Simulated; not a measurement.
InSe

```xyz
8
Lattice="4.0718 0.0000 0.0000 -2.0359 3.5263 0.0000 0.0000 0.0000 17.7124" Properties=species:S:1:pos:R:3 pbc="T T T"
In    0.0000    2.3509    3.0180
In    2.0359    1.1754   11.8742
In    0.0000    2.3509    5.8382
In    2.0359    1.1754   14.6944
Se    0.0000    2.3509   10.5957
Se    2.0359    1.1754    1.7395
Se    0.0000    2.3509   15.9729
Se    2.0359    1.1754    7.1167
```

Space group P6₃/mmc; a structure generated by program, which may or may not match a known phase; changed on purpose from its base cell (volume × 0.94, shape and atoms relaxed).

Theory: DFT PBE, scalar-relativistic, plane waves, PAW.

The density is the valence pseudo-density of a PAW calculation; it isn't the true density close to the nuclei.

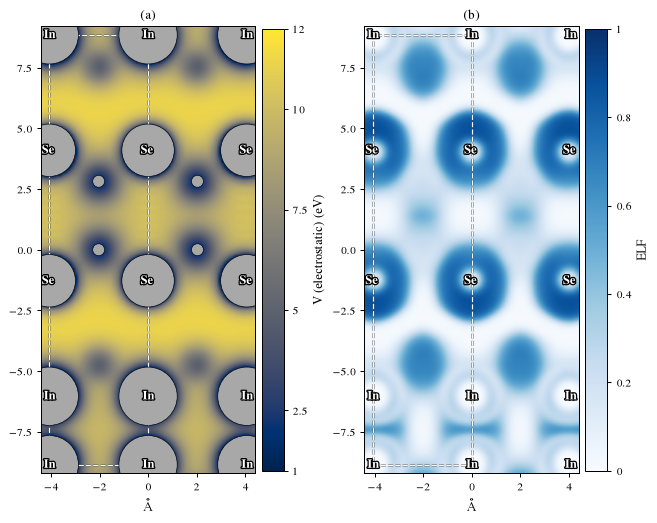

Figure 1. (a) electrostatic potential (local pseudopotential plus Hartree) felt by an electron; (b) electron localisation function on the (100) plane of the conventional cell. Grey discs cover the atomic cores in the potential map.

Interpret the plot.

Answer. Atoms in the plane: In and Se.
In–In (2.82 Å): the ELF reaches about 0.55 near the midpoint.
The ELF also peaks beside Se, away from the bonds: lone-pair regions.
Outside the cores the potential energy rises away from the atoms and is highest about 2.2 Å from the nearest atoms; its zero is arbitrary.

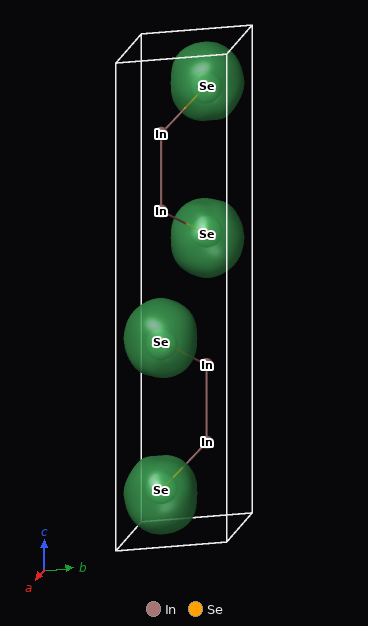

Figure 2. Isosurface of the ELF at 0.65 (green), seen slightly off an axis. Only the valence region is drawn (cores and ρ < 0.01 e/Å³ removed). Sticks mark near contacts.

Identify the bonds, lone pairs and shells in this picture.

Answer. The ELF exceeds this value in four regions wrapped around Se (the valence shell of each), counted in one cell of 8 atoms. Regions shared between cells count once. Profiles from the grid: In–Se (2.68 Å): the ELF is about 0.50 at the midpoint.

Does the calculation make it a metal, or give it a gap?

Answer. It is gapped, with a Kohn–Sham gap of 0.54 eV on the k-point mesh, an upper bound to the gap of this method.

Run time: a run of the PBE fixed-volume relaxation behind this (8 atoms in its input) took 3 min on one thread of Intel Xeon Platinum 8375C (Ice Lake), with a peak memory of 0.86 GiB. The command was `dft run input.yaml --threads 1 --pin off --max-ram 2560MiB --backend cpu --events-out ev --progress --plain --runs-dir out`. The host was shared, and the program was a development build.
